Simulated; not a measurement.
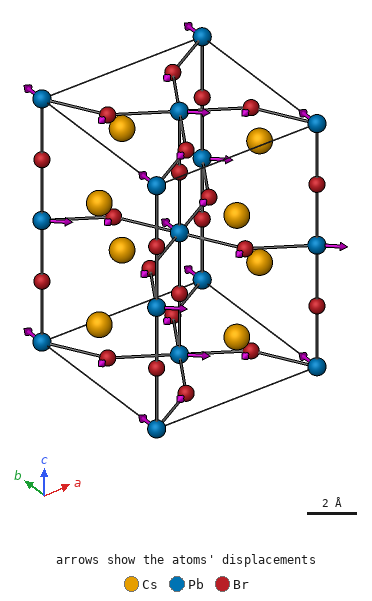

Lattice vibrations of solid CsPbBr$_{3}$, at the zone centre. The optical levels lie at 14i (×2), 22 (×2), 37 (×2), 38 (×2), 39, 44 (×2), 48, 51, 52, 60 (×2), 63, 70, 83, 85 (×2), 87, 93 (×2), 130, 131, 155 cm⁻¹. One mode is drawn. The purple arrows give the relative displacements of the atoms. A ball-and-stick model of the conventional cell (2 times the calculation's cell), seen from a free direction. Lengths and directions refer to the drawn axes. Only the shorter bonds are drawn.

All numbers below come from DFT PBEsol, scalar-relativistic, plane waves, PAW. Set-up: plane-wave cutoff 420 eV; k-point mesh 6 × 6 × 6; occupations gaussian; smearing width 0.05 eV; no spin polarisation.

Frequencies are those without the non-analytic (LO–TO) term.

> To which level does it belong?

The level at 93 cm⁻¹. This is the E_u mode (doubly degenerate; one member of the set is drawn), optical level 16 of 19, counted from below, infrared-active by symmetry. The Cs and Br (4a) atoms hardly move; it stretches short Br–Pb bonds (2.97 Å); the kinetic energy is shared as Pb 84 %, Br 16 %.

Time and hardware: the PBEsol phonon run behind this took 6.9 min of wall time on 2 threads of Arm Neoverse V2, with a peak memory of 1.9 GiB. The command was `dft run input.yaml --threads 2 --pin off --max-ram 5120MiB --backend cpu --events-out ev --progress --plain --runs-dir out`. The host was shared with other jobs. The program was a development build.
